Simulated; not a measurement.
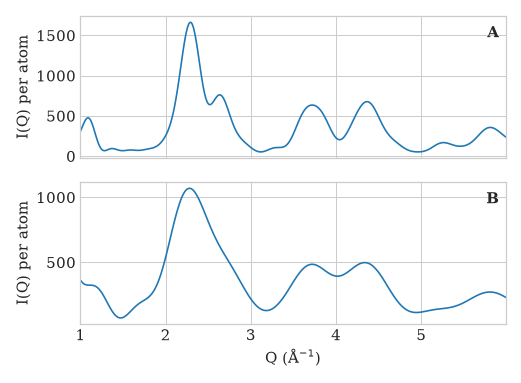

X-ray scattering of spheres cut from the crystal structure of InCuO₂ (R-3m, a = 3.292 Å, b = 3.292 Å, c = 17.388 Å, α = 90.00°, β = 90.00°, γ = 120.00°), calculated atom by atom with the Debye equation (B = 0.5 Å², no relaxation of the surface). Basis of the simulation: the input geometry of an electronic-structure calculation (not necessarily at equilibrium).

The spheres are 14 and 28 Å across. Which curve is which?

curve A: 28 Å (853 atoms); curve B: 14 Å (117 atoms). Peak widths go roughly as 2π/D, so the largest sphere has the sharpest peaks.

Index the main peaks of the largest sphere.

Q ≈ 2.29 Å⁻¹: 006 + 012; Q ≈ 2.63 Å⁻¹: 104; Q ≈ 3.72 Å⁻¹: 018 + 110; Q ≈ 4.36 Å⁻¹: 1 0 10 + 116 + 202.

Run time: the run behind this (8 atoms in its input) took 16 s on 2 threads (processor not recorded). The program was a development build.
